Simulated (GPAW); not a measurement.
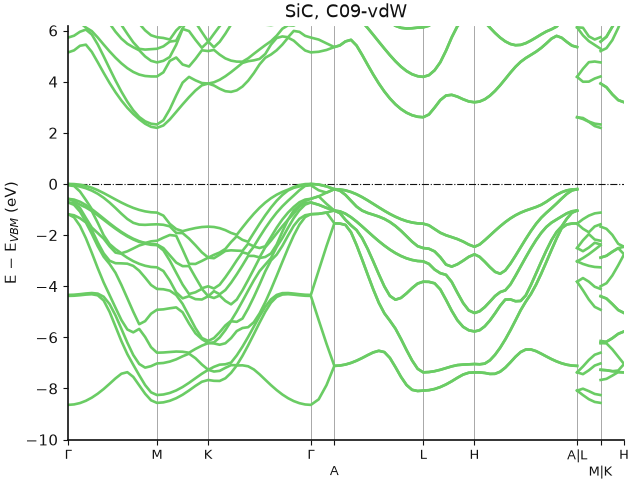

Band structure. Energies are counted from the top of the valence band.

> Which Bravais lattice do the labels of the path belong to?

A hexagonal (primitive) lattice: the path Γ–M–K–Γ–A–L–H–A|L–M|K–H runs through the special points of its Brillouin zone.

System: SiC, space group P6_3mc (No. 186), 8 atoms in the cell.

```cif
data_structure
_symmetry_space_group_name_H-M 'P6_3mc'
_symmetry_Int_Tables_number 186
_cell_length_a 3.0757
_cell_length_b 3.0757
_cell_length_c 10.0706
_cell_angle_alpha 90.000
_cell_angle_beta 90.000
_cell_angle_gamma 120.000
_cell_volume 82.50
loop_
_atom_site_label
_atom_site_type_symbol
_atom_site_symmetry_multiplicity
_atom_site_Wyckoff_symbol
_atom_site_fract_x
_atom_site_fract_y
_atom_site_fract_z
_atom_site_occupancy
Si1 Si 2 a 0.00000 0.00000 0.18789 1
Si2 Si 2 b 0.33333 0.66667 0.43784 1
C1 C 2 a 0.00000 0.00000 0.00046 1
C2 C 2 b 0.33333 0.66667 0.24980 1
```

Level of theory: C09-vdW, GPAW PAW data sets (gpaw-data 1.2.1), no spin polarisation, no spin-orbit coupling, 6×6×2 k mesh, 800 eV cutoff, Fermi-Dirac smearing of 0.05 eV; code GPAW.

> Is there a gap? Give its size, its kind and where the band edges lie.

The bands leave a gap. The gap along this path is 2.19 eV and indirect, from the valence-band top at Γ to the conduction-band bottom at M; the smallest direct gap is 3.31 eV, at M.

The k mesh is coarse. The PAW data sets were made with another functional. LDA, GGA and most meta-GGA functionals understate gaps. The cell is a database's computed one.

Cost: the C09-vdW band structure behind this (8 atoms in its input) took 3.8 min of wall time on one thread of Intel Xeon Platinum 8375C (Ice Lake). The host was shared with other jobs.
